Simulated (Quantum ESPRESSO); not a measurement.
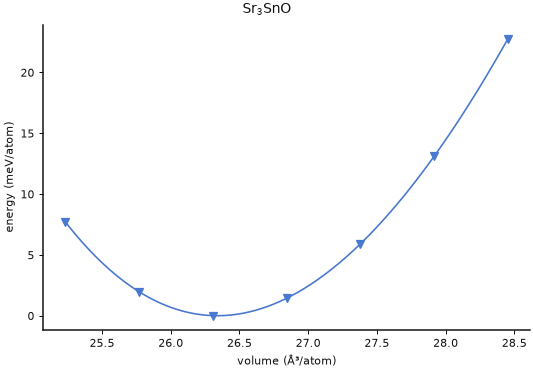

The picture above shows the energy against volume for Sr₃SnO, space group Pm-3m (No. 221).

Cell as given: a = 5.120 Å, b = 5.120 Å, c = 5.120 Å, α = 90.00°, β = 90.00°, γ = 90.00°; 5 atoms.

Computed with Quantum ESPRESSO 7.5: plane-wave DFT, no spin polarisation; energies at scaled volumes of the given cell, shape and fractions fixed, counted from the fit's minimum, third-order Birch-Murnaghan fit. Level: BP86 with D4.

- k mesh: 5×5×5
- occupations: Fermi–Dirac
- smearing width: 0.05 eV
- potentials: PseudoDojo 0.4.1 SR PBE standard
- wave cutoff: 1143 eV
- density cutoff: 4572 eV

What equilibrium volume and bulk modulus follow from the curve?

A third-order Birch–Murnaghan fit gives V0 = 26.34 Å³/atom, B0 = 49.3 GPa and B′ = 4.3.

Caveats: potentials made for another functional.

The computed values:

```
volume (Å³/atom)  energy (meV/atom)
           25.23               7.71
           25.77               1.98
           26.31               0.00
           26.84               1.43
           27.38               5.91
           27.92              13.13
           28.45              22.78
```

Cost: the BP86+D4 equation of state behind this (5 atoms in its input) needed 8.3 min of wall time on one thread of Arm Neoverse V1. The host was shared with other jobs.
